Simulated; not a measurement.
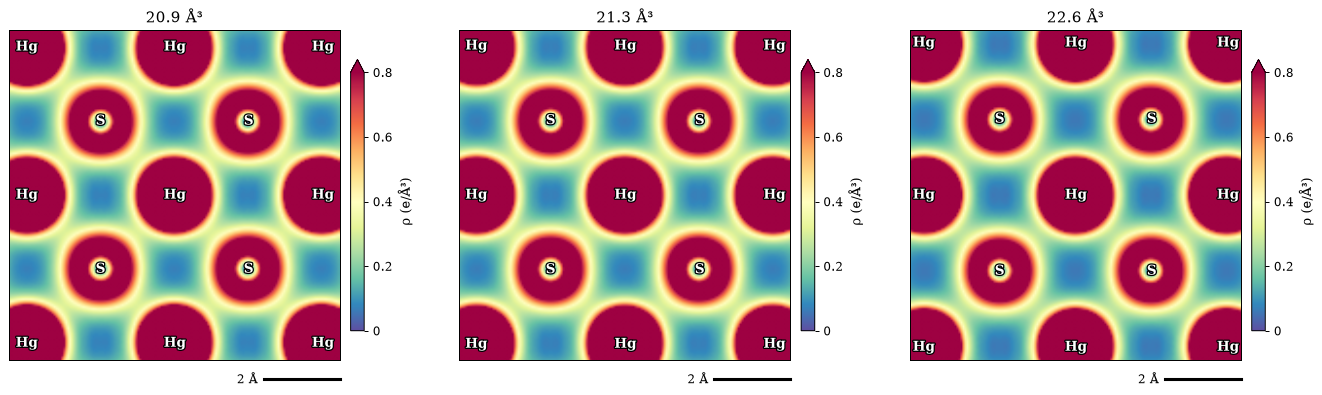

HgS. The valence pseudo-density of cells scaled evenly to different volumes (given per atom above each panel), on the (011) plane of each (indices in the axes of the cell below), at one length scale and on one colour scale.

A structure from a database of computed crystals, not necessarily the ambient phase.

These are results of an electronic-structure code, Kohn-Sham DFT of a periodic cell, BPBE, built-in PAW, not measurements.

The density is the valence pseudo-density of a PAW calculation; it isn't the true density close to the nuclei.

The largest cell:

```
CELL_PARAMETERS angstrom
0.00000 2.82749 2.82749
2.82749 0.00000 2.82749
2.82749 2.82749 0.00000
ATOMIC_POSITIONS crystal
Hg 0.00000 0.00000 0.00000
S 0.50000 0.50000 0.50000
```

| volume (Å³/atom) | Hg–S contact in the plane (Å) | ρ at its midpoint (e/Å³) | pressure (GPa) | 
| --- | --- | --- | --- |
| 20.87 | 2.753 | 0.310 | 2.1 | 
| 21.30 | 2.772 | 0.299 | 0.6 | 
| 22.17 | 2.809 | ? | ? | 
| 22.60 | 2.827 | 0.270 | −3.1 | 

What values belong in the row with question marks?

Over the known rows ln ρ falls by 1.86 per Å of Hg–S distance (a least-squares line), which gives 0.279 e/Å³ at 2.809 Å; the calculation gives 0.280 e/Å³. For the pressure, a straight line in volume between the neighbouring rows gives −1.9 GPa; the calculation gives −2.0.

Timing: 4 timed runs behind this (BPBE single point; inputs of 2 atoms) took 1 to 1.1 s of wall time each, on 2 threads of Arm Neoverse V1. Launch command: `dft run input.yaml --threads 2 --pin off --max-ram 5120MiB --backend cpu --events-out ev --progress --plain --runs-dir out`. The hosts were shared, so the times are rough. The program was a development build.
